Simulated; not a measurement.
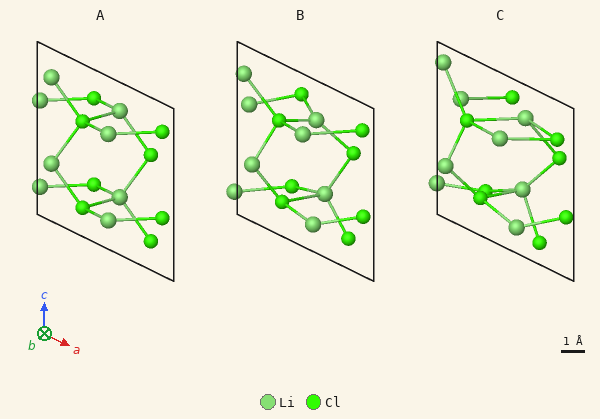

First-principles dynamics of a 16-atom cell of LiCl (set up in P6_3mc), 82 fs long. 3 frames in shuffled order; frame A is the first. A ball-and-stick model of the reduced simulation cell, seen along the b axis. Atoms are followed out of the cell. Bonds to atoms that aren't drawn are left out. Lengths and directions refer to the drawn axes.

All numbers below come from DFT PBE, scalar-relativistic, plane waves, PAW. Run with plane-wave cutoff 420 eV; k-point mesh 2 × 2 × 2; Fermi-Dirac smearing 0.155 eV; volume 1.06 times that of the reference cell; constant energy (NVE); velocities drawn for 1800 K; time step 1.5 fs.

### Put the frames in order of time.

A, B, C, at 0 fs, 21 fs, 82 fs; the root-mean-square distance from the start grows as 0.00, 0.36, 0.71 Å. In the second half of the run the atoms are, in the root-mean-square, this far from where they began (common drift taken out): Li 0.79 Å, Cl 0.50 Å. The run lasts only 82 fs, too short to tell vibration from diffusion.

Cost: 69 s on 4 threads of Arm Neoverse V2 (shared host), peak memory 0.71 GiB.
